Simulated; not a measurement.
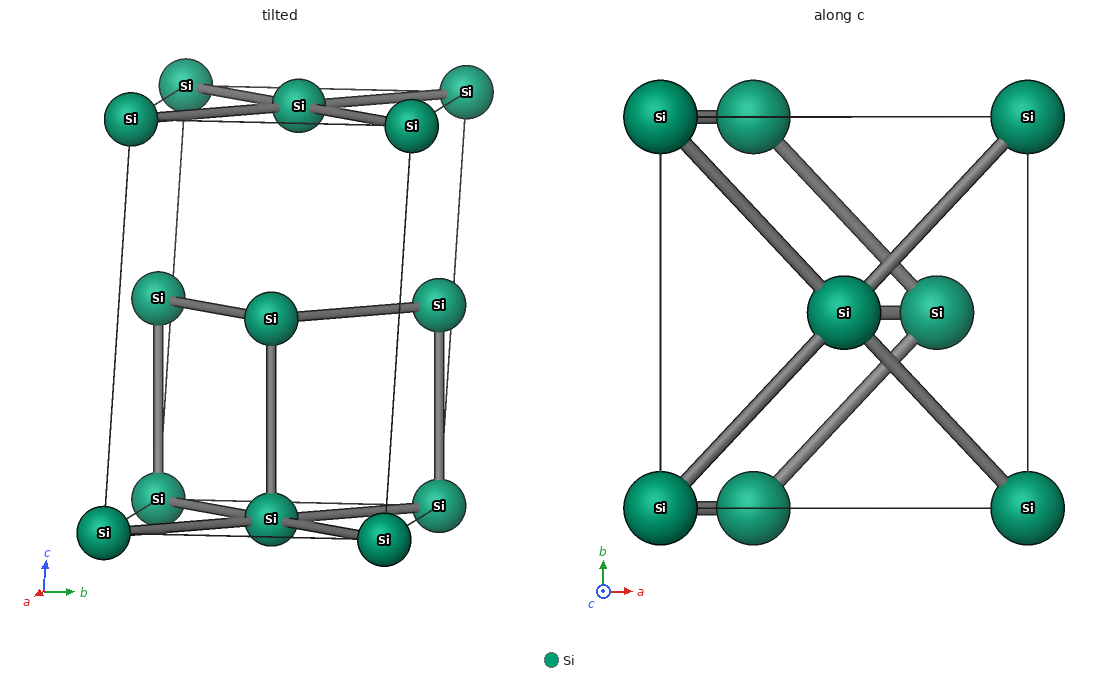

Figure: ball-and-stick view slightly off an axis and along the c axis. The unit cell is drawn as a box.

Lattice parameters: a = 3.523 Å, b = 3.537 Å, c = 5.247 Å, α = 90.00°, β = 109.61°, γ = 90.00°.

How many atoms belong to the cell?

Answer. 4 (silicon), counting shared atoms by their share.

Which atoms are bonded to Si?

Answer. Each Si has five Si in a square pyramidal arrangement at about 2.5 Å.

What kind of network do the bonds form?

Answer. The contacts within bonding distance build Si layers parallel to (001).

The model was built from a structure as deposited in the Crystallography Open Database, with elements exchanged, so it need not be a known form of the compound. The geometry was optimised with DFT PBEsol, scalar-relativistic, plane waves, PAW.

Time and hardware: the PBEsol cell relaxation behind this (4 atoms in its input) needed 72 s of wall time on one thread of Arm Neoverse V2, with a peak memory of 0.5 GiB. The host was shared, so the time is rough. The program was a development build.
